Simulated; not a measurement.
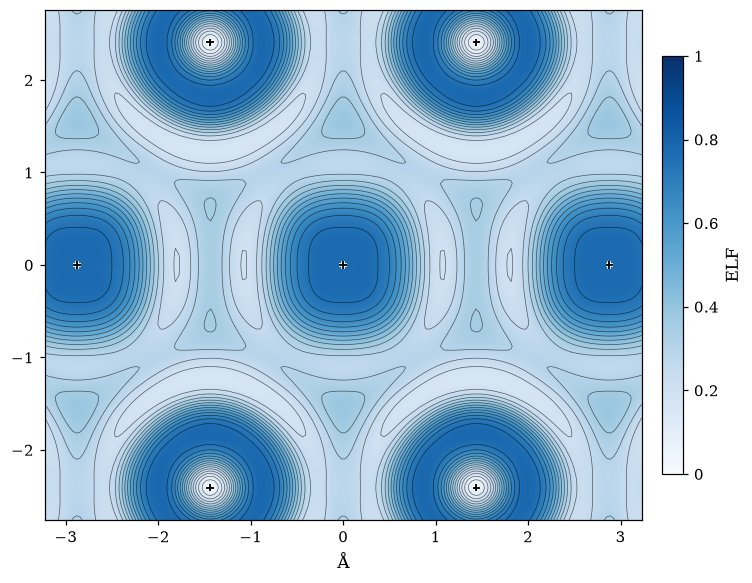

The ELF on a plane through atoms (crosses mark nuclei in the plane).

The calculation used an electronic-structure code, Kohn-Sham DFT of a periodic cell, HSE06, built-in PAW.

Candidates:
A. AlN, a = 4.37 Å, b = 4.37 Å, c = 4.37 Å, α = 90.00°, β = 90.00°, γ = 90.00°. Space group F-43m; a structure from a database of computed crystals, not necessarily the ambient phase.
B. MnIr, a = 2.78 Å, b = 2.78 Å, c = 3.71 Å, α = 90.00°, β = 90.00°, γ = 90.00°. Space group P4/mmm; spin-polarised.
C. NbRh, a = 2.88 Å, b = 2.88 Å, c = 3.86 Å, α = 90.00°, β = 90.00°, γ = 90.00°. Space group P4/mmm; computed pressure about −8 GPa in this cell.

### Which candidate gave the map?

Candidate C: NbRh on the (011̄) plane of the conventional cell, which holds Rh and Nb. Nb–Rh (2.81 Å): the ELF is about 0.30 at the midpoint (no shared electron pair shows on this line). Rh–Rh (2.88 Å): the ELF is about 0.35 at the midpoint.

Wall times with 2 atoms in the input: HSE06 single point (2 runs), 23 to 33 s each; HSE06 band structure, 49 s. They ran on one NVIDIA H100 GPU, with 2 threads of AMD EPYC 7R13 (Zen 3). This isn't a like-for-like benchmark. The hosts were shared, and the program was a development build.
